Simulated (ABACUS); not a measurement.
Single-point calculation at one volume of an equation of state, with input and output: BN (part 1 of 2)

BN (2 atoms in the cell), computed with Kohn-Sham DFT of a periodic cell, SCAN, SG15 ONCV 1.2 PBE, no spin polarisation (ABACUS 3.10.1).

The structure derives from a Materials Project entry. It belongs to a series of runs on one base structure; here: volume scaled by 0.98.

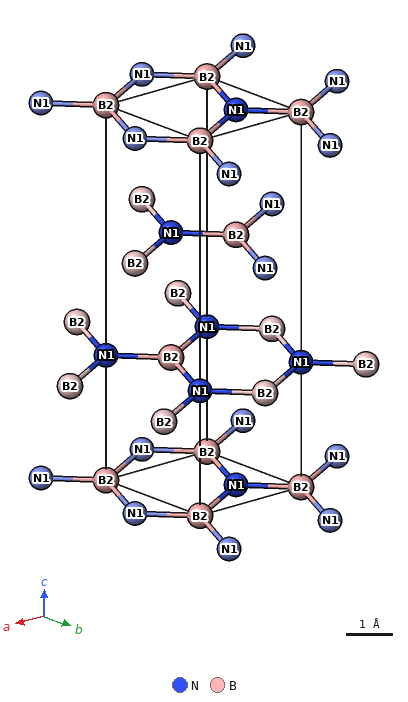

*The structure as given in the input (ball-and-stick view of the cell 3 times as large as that of the calculation, set on its symmetry axes, seen at an oblique angle; neighbours outside the cell are drawn fainter; atoms are numbered from 1 in the order of the input).*

Key numbers:

| quantity | value |
| --- | --- |
| outcome | converged |
| space group (tolerance 0.01 Å) | R3m (160) |
| electrons treated | 8 |
| free energy | −349.9103 eV |
| Fermi energy | 7.457 eV |
| gap on the k-point mesh | 4.87 eV |
| pressure | 5.38 GPa |
| largest force (length of the vector) | 0.038 eV/Å |
| hardware | 4 threads of Intel Xeon @ 2.50GHz (Skylake/Cascade Lake), 16 GiB of memory available, shared host |

Points of doubt noted for this run: home made orbitals.

Input file:
```
INPUT_PARAMETERS
suffix              BN
calculation         scf
basis_type          lcao
pseudo_dir          ./
orbital_dir         ./
symmetry            1
dft_functional      scan
ecutwfc             100
pseudo_rcut         10
nspin               1
nbands              8
ks_solver           genelpa
smearing_method     fd
smearing_sigma      0.00367493
scf_thr             1e-07
scf_nmax            100
mixing_type         broyden
mixing_beta         0.7
cal_force           1
cal_stress          1
mixing_tau          1
out_mul             1
```

File STRU:
```
ATOMIC_SPECIES
N 14.0070 N_ONCV_PBE-1.2.upf
B 10.8100 B_ONCV_PBE-1.2.upf

NUMERICAL_ORBITAL
N_confined-atom_6au_2s2p1d.orb
B_confined-atom_7au_2s2p1d.orb

LATTICE_CONSTANT
1.8897261246

LATTICE_VECTORS
1.2427247397 0.7174874630 3.3502965776
-1.2427247397 0.7174874630 3.3502965776
0.0000000000 -1.4349749260 3.3502965776

ATOMIC_POSITIONS
Direct

N
0.0
1
0.6672382000 0.6672382000 0.6672382000 1 1 1

B
0.0
1
0.0003288000 0.0003288000 0.0003288000 1 1 1
```

File KPT:
```
K_POINTS
0
Gamma
9 9 9 0 0 0
```

Launch command:
```bash
OMP_NUM_THREADS=1 mpirun -np 4 abacus > log
```

Output:
```
ABACUS v3.10.1

               Atomic-orbital Based Ab-initio Computation at UStc

 ------------------------------------------------------------------------------------

 READING GENERAL INFORMATION
                           global_out_dir = OUT.BN/
                           global_in_card = INPUT
                               pseudo_dir = ./
                              orbital_dir = ./
                                    DSIZE = 4
                                    GSIZE = 1

 READING UNITCELL INFORMATION
                                    ntype = 2
                  lattice constant (Bohr) = 1.88973
              lattice constant (Angstrom) = 1

 READING ATOM TYPE 1
                               atom label = N
                      L=0, number of zeta = 2
                      L=1, number of zeta = 2
                      L=2, number of zeta = 1
             number of atom for this type = 1

 READING ATOM TYPE 2
                               atom label = B
                      L=0, number of zeta = 2
                      L=1, number of zeta = 2
                      L=2, number of zeta = 1
             number of atom for this type = 1

                        TOTAL ATOM NUMBER = 2
DIRECT COORDINATES
    atom                   x                   y                   z     mag                  vx                  vy                  vz
taud_N1            0.6672382000        0.6672382000        0.6672382000  0.0000        0.0000000000        0.0000000000        0.0000000000
taud_B1            0.0003288000        0.0003288000        0.0003288000  0.0000        0.0000000000        0.0000000000        0.0000000000

                          Volume (Bohr^3) = 120.954
                             Volume (A^3) = 17.9235

 Lattice vectors: (Cartesian coordinate: in unit of a_0)
             +1.24272           +0.717487             +3.3503
             -1.24272           +0.717487             +3.3503
                   +0            -1.43497             +3.3503
 Reciprocal vectors: (Cartesian coordinate: in unit of 2 pi/a_0)
            +0.402342           +0.232292          +0.0994937
            -0.402342           +0.232292          +0.0994937
                   +0           -0.464584          +0.0994937
 The esolver type has been set to : ksdft_lcao

                PAO radial cut off (Bohr) = 10

 Read in pseudopotential file is N_ONCV_PBE-1.2.upf
                     pseudopotential type = NC
          exchange-correlation functional = PBE
                 nonlocal core correction = 0
                        valence electrons = 5
                                     lmax = 1
                           number of zeta = 0
                     number of projectors = 4
                           L of projector = 0
                           L of projector = 0
                           L of projector = 1
                           L of projector = 1
 XC functional updated to : scan
          exchange-correlation functional = SCAN
                PAO radial cut off (Bohr) = 10

 Read in pseudopotential file is B_ONCV_PBE-1.2.upf
                     pseudopotential type = NC
          exchange-correlation functional = PBE
                 nonlocal core correction = 0
                        valence electrons = 3
                                     lmax = 1
                           number of zeta = 0
                     number of projectors = 4
                           L of projector = 0
                           L of projector = 0
                           L of projector = 1
                           L of projector = 1
 XC functional updated to : scan
          exchange-correlation functional = SCAN
     initial pseudo atomic orbital number = 0

 SETUP THE ELECTRONS NUMBER
             electron number of element N = 5
       total electron number of element N = 5
             electron number of element B = 3
       total electron number of element B = 3
            AUTOSET number of electrons:  = 8
                           occupied bands = 4
                                   NLOCAL = 26
                                   NBANDS = 8
                                   NBANDS = 8
                                   NLOCAL = 26

 SETUP THE PLANE WAVE BASIS
 energy cutoff for charge/potential (unit:Ry) = 400
            fft grid for charge/potential = [ 45, 45, 45 ]
                        fft grid division = [ 3, 3, 3 ]
        big fft grid for charge/potential = [ 15, 15, 15 ]
                                     nbxx = 900
                                     nrxx = 24300

 SETUP PLANE WAVES FOR CHARGE/POTENTIAL
                    number of plane waves = 16295
                         number of sticks = 959

 PARALLEL PW FOR CHARGE/POTENTIAL
     PROC   COLUMNS(POT)             PW
        1            239           4073
        2            240           4074
        3            240           4074
        4            240           4074
 --------------- sum -------------------
        4            959          16295
                            number of |g| = 1221
                                  max |g| = 36.1716
                                  min |g| = 0.0890909

----------- Double Check Mixing Parameters Begin ------------
mixing_type: broyden
mixing_beta: 0.7
mixing_gg0: 1
mixing_gg0_min: 0.1
mixing_ndim: 8
----------- Double Check Mixing Parameters End ------------

 LATTICE VECTORS: (CARTESIAN COORDINATE: IN UNIT OF A0)
             +1.24272           +0.717487             +3.3503
             -1.24272           +0.717487             +3.3503
                   +0            -1.43497             +3.3503
                       right hand lattice = 1
                                   NORM_A = 3.64467
                                   NORM_B = 3.64467
                                   NORM_C = 3.64467
                           ALPHA (DEGREE) = 39.872
                           BETA  (DEGREE) = 39.872
                           GAMMA (DEGREE) = 39.872

 The lattice vectors have been changed (STRU_SIMPLE.cif)

(for optimal symmetric configuration:)
                             BRAVAIS TYPE = 7
                     BRAVAIS LATTICE NAME = 07. Rhombohedral (Trigonal) cell
                                    ibrav = 7
                                    IBRAV = 7
                                  BRAVAIS = TRIGONAL (RHOMBOEDRIC) CELL
                       LATTICE CONSTANT A = 3.64467
                               COS(ALPHA) = 0.767479
Original cell was already a primitive cell.
                        ROTATION MATRICES = 12
              PURE POINT GROUP OPERATIONS = 6
                   SPACE GROUP OPERATIONS = 6
                                       C2 = 0
                                       C3 = 2
                                       C4 = 0
                                       C6 = 0
                                       S1 = 3
                                       S3 = 0
                                       S4 = 0
                                       S6 = 0
                              POINT GROUP = C_3v
                                       C2 = 0
                                       C3 = 2
                                       C4 = 0
                                       C6 = 0
                                       S1 = 3
                                       S3 = 0
                                       S4 = 0
                                       S6 = 0
               POINT GROUP IN SPACE GROUP = C_3v

 SETUP K-POINTS
                                    nspin = 1
                   Input type of k points = Monkhorst-Pack(Gamma)
                                   nkstot = 729
                       right hand lattice = 1
(for reciprocal lattice: )
                             BRAVAIS TYPE = 7
                     BRAVAIS LATTICE NAME = 07. Rhombohedral (Trigonal) cell
                                    ibrav = 7
                       right hand lattice = 1
(for k-lattice: )
                             BRAVAIS TYPE = 7
                     BRAVAIS LATTICE NAME = 07. Rhombohedral (Trigonal) cell
                                    ibrav = 7
                       right hand lattice = 1
                        ROTATION MATRICES = 12
                               nkstot_ibz = 85
K-POINTS REDUCTION ACCORDING TO SYMMETRY
     IBZ    DIRECT_X    DIRECT_Y    DIRECT_Z  WEIGHT  ibz2bz
       1  0.00000000  0.00000000  0.00000000  0.0014       0
       2  0.11111111  0.00000000  0.00000000  0.0082       1
       3  0.22222222  0.00000000  0.00000000  0.0082       2
       4  0.33333333  0.00000000  0.00000000  0.0082       3
       5  0.44444444  0.00000000  0.00000000  0.0082       4
       6  0.11111111  0.11111111  0.00000000  0.0082      10
       7  0.22222222  0.11111111  0.00000000  0.0165      11
       8  0.33333333  0.11111111  0.00000000  0.0165      12
       9  0.44444444  0.11111111  0.00000000  0.0165      13
      10 -0.11111111  0.44444444  0.00000000  0.0165      14
      11 -0.11111111  0.33333333  0.00000000  0.0165      15
      12 -0.11111111  0.22222222  0.00000000  0.0165      16
      13 -0.11111111  0.11111111  0.00000000  0.0082      17
      14  0.22222222  0.22222222  0.00000000  0.0082      20
      15  0.33333333  0.22222222  0.00000000  0.0165      21
      16  0.44444444  0.22222222  0.00000000  0.0165      22
      17 -0.22222222  0.44444444  0.00000000  0.0165      23
      18 -0.22222222  0.33333333  0.00000000  0.0165      24
      19 -0.22222222  0.22222222  0.00000000  0.0082      25
      20  0.33333333  0.33333333  0.00000000  0.0082      30
      21  0.44444444  0.33333333  0.00000000  0.0165      31
      22 -0.33333333  0.44444444  0.00000000  0.0165      32
      23 -0.33333333  0.33333333  0.00000000  0.0082      33
      24  0.44444444  0.44444444  0.00000000  0.0082      40
      25 -0.44444444  0.44444444  0.00000000  0.0082      41
      26  0.11111111  0.11111111  0.11111111  0.0027      91
      27  0.22222222  0.11111111  0.11111111  0.0082      92
      28  0.33333333  0.11111111  0.11111111  0.0082      93
      29  0.11111111  0.11111111  0.44444444  0.0082      94
      30 -0.11111111 -0.11111111  0.44444444  0.0082      95
[... 55 further k points ...]

                               nkstot now = 85
[... K-POINTS DIRECT COORDINATES: 85 rows ...]

           k-point number in this process = 85
       minimum distributed K point number = 85
[... stars of the k points ...]

[... K-POINTS CARTESIAN COORDINATES: 85 rows ...]

[... K-POINTS DIRECT COORDINATES: 85 rows ...]

 SETUP PLANE WAVES FOR WAVE FUNCTIONS
     energy cutoff for wavefunc (unit:Ry) = 100
              fft grid for wave functions = [ 45, 45, 45 ]
                    number of plane waves = 3035
                         number of sticks = 315

 PARALLEL PW FOR WAVE FUNCTIONS
     PROC   COLUMNS(POT)             PW
        1             78            758
        2             79            759
        3             79            759
        4             79            759
 --------------- sum -------------------
        4            315           3035

 SET NONLOCAL PSEUDOPOTENTIAL PROJECTORS
 SET NONLOCAL PSEUDOPOTENTIAL PROJECTORS
 max number of nonlocal projetors among all species is 4

 -------------------------------------------
 SELF-CONSISTENT
 -------------------------------------------

 SETUP SEARCHING RADIUS FOR PROGRAM TO SEARCH ADJACENT ATOMS
                  longest orb rcut (Bohr) = 7
   longest nonlocal projector rcut (Bohr) = 1.94
                     search radius (Bohr) = 17.9
              searching radius is (Bohr)) = 17.9
         searching radius unit is (Bohr)) = 1.89
                         PeriodicBoundary = 1
                        Radius(unit:lat0) = 9.46
                                   glayer = [ 6, 6, 6 ]
                             glayer_minus = [ 5, 5, 5 ]

Find the coordinate range of the input atom(unit:lat0).
                                  min_tau = [ -12.4, -14.3, -50.3 ]
                                  max_tau = [ 12.4, 14.3, 57 ]
                                BoxNumber = [ 11, 11, 11 ]

 SETUP EXTENDED REAL SPACE GRID FOR GRID INTEGRATION
                          real space grid = [ 45, 45, 45 ]
                 big cell numbers in grid = [ 15, 15, 15 ]
             meshcell numbers in big cell = [ 3, 3, 3 ]
                        extended fft grid = [ 27, 27, 27 ]
                dimension of extened grid = [ 70, 70, 70 ]
                            UnitCellTotal = 125
              Atom number in sub-FFT-grid = 2
    Local orbitals number in sub-FFT-grid = 26
                                ParaV.nnr = 21859
                                 init_chg = atomic

 LCAO ALGORITHM --------------- ION=   1  ELEC=   1--------------------------------

 Density error is 0.206399197199
----------------------------------------------------------
     Energy           Rydberg                 eV
----------------------------------------------------------
 E_KohnSham     -25.6404002935       -348.8555429922
 E_Harris       -23.4602598828       -319.1932109675
 E_Fermi        0.4121204983         5.6071870394
----------------------------------------------------------

 LCAO ALGORITHM --------------- ION=   1  ELEC=   2--------------------------------

 Density error is 0.083733792254
```
